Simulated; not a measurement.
System: TiFe.

```
Ti Fe
1.0
     2.97600    0.00000    0.00000
     0.00000    2.97600    0.00000
     0.00000    0.00000    2.97600
Ti Fe
1 1
Direct
  0.50000 0.50000 0.50000
  0.00000 0.00000 0.00000
```

Space group Pm-3m; computed pressure about −11 GPa in this cell; the program warned that a starting moment wasn't kept; spin-polarised, but the moments vanished.

All numbers below come from DFT PBEsol, scalar-relativistic, plane waves, PAW.

### What can the converged valence pseudo-density and electron localisation function tell about the bonding?

Ti–Fe (2.58 Å): ρ is about 0.3 e/Å³ halfway; the ELF is about 0.25 at the midpoint; no localised pair shows between them.

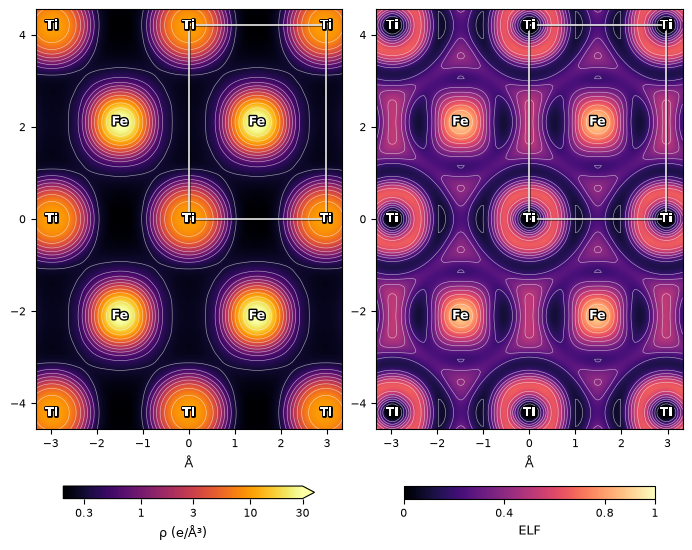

Computed valence pseudo-density and electron localisation function on the (011) plane of the conventional cell, in this order. 

Core electrons are frozen (PAW), and the valence fields are smoothed inside the atomic spheres.

Time and hardware: the PBEsol single point behind this (2 atoms in its input) needed 16 s of wall time on one thread of Arm Neoverse V1, with a peak memory of 0.43 GiB. The host was shared, and the program was a development build.
